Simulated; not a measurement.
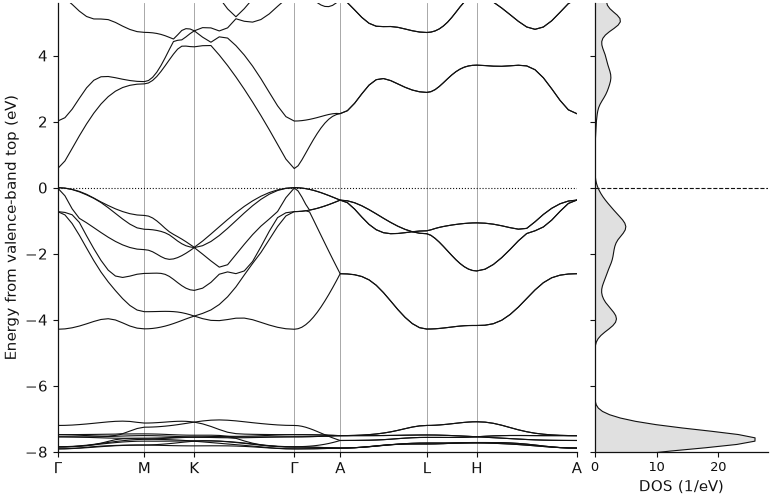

Band structure and density of states. Energies are counted from the top of the valence band. The path runs straight from each named point to the next. The DOS curve is built from the levels of the k mesh with Gaussians 0.55 eV wide, which also blur the band edges; ripples of that width can come from the mesh.

System: wurtzite CdSe, space group P6_3mc, 4 atoms in the cell; a = 4.300 Å, c = 7.020 Å (hexagonal axes).

Computed with an electronic-structure code: PBEsol, all-electron LAPW, no spin polarisation, no spin-orbit coupling, 7×7×4 k mesh, Fermi-Dirac smearing of 0.05 eV.

> Metal, semiconductor or insulator, and what is the gap?

The bands leave a gap. The gap along this path is 0.58 eV and direct: both edges lie at Γ.

> How many bands meet at the valence-band top?

Two bands meet at the valence-band top at Γ: it is doubly degenerate (spin aside). The next level lies only 0.01 eV lower.

> How much do the top valence band and the lowest conduction band disperse along the path?

The top valence band spans 1.8 eV and the lowest conduction band 3.7 eV.

> What are the direct gaps at A, M and Γ?

The direct gaps are 2.62 eV at A, 3.99 eV at M and 0.58 eV at Γ.

Spin-orbit coupling is left out, which matters for Se. LDA, GGA and most meta-GGA functionals understate gaps.

Run time: the PBEsol band structure behind this (4 atoms in its input) took 68 s of wall time on 2 threads of Intel Xeon at 2.5 GHz (Skylake/Cascade Lake), with a peak memory of 0.5 GiB. Launch command: `dft run input.yaml --threads 2 --pin off --max-ram 8192MiB --backend cpu --events-out ev --progress --plain --runs-dir out`. The host was shared with other jobs. The program was a development build.
